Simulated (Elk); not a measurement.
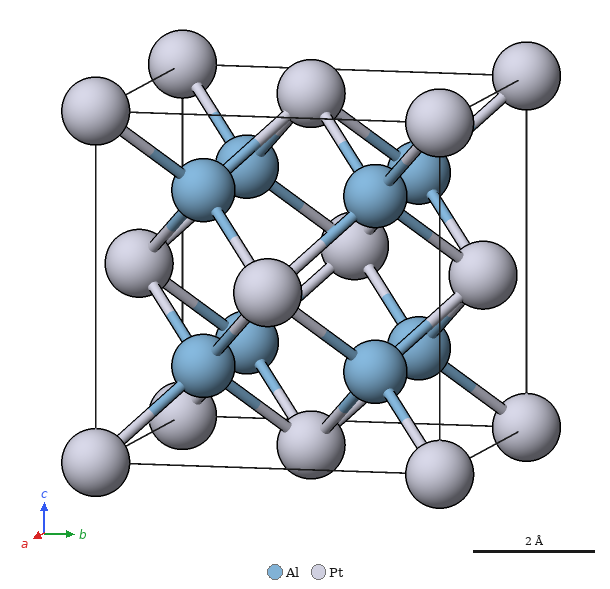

Drawn in the ball-and-stick manner and seen slightly off an axis. Atoms at the boundary of the conventional unit cell (the box) are drawn once for each face, edge or corner they touch.

Composition: Al₂Pt. The lattice is face-centred cubic and the space group Fm-3m (No. 225). Structure type: fluorite (CaF₂ type). Atoms per cell: 12 (8 Al, 4 Pt). Al is coordinated by four Pt in a tetrahedral arrangement at about 2.5 Å. Each Pt has eight Al in a cubic arrangement at about 2.5 Å. The bonds build a three-dimensional framework.

The starting point was a structure as deposited in the Crystallography Open Database. The cell was then strained or its atoms displaced on purpose. It was run through Elk as a DFT input.

The Elk run behind this (3 atoms in its input) took 48 s on one thread of AMD EPYC 7R13 (Zen 3). The command was `OMP_NUM_THREADS=1 elk`. The host was shared with other jobs, which can slow a run.
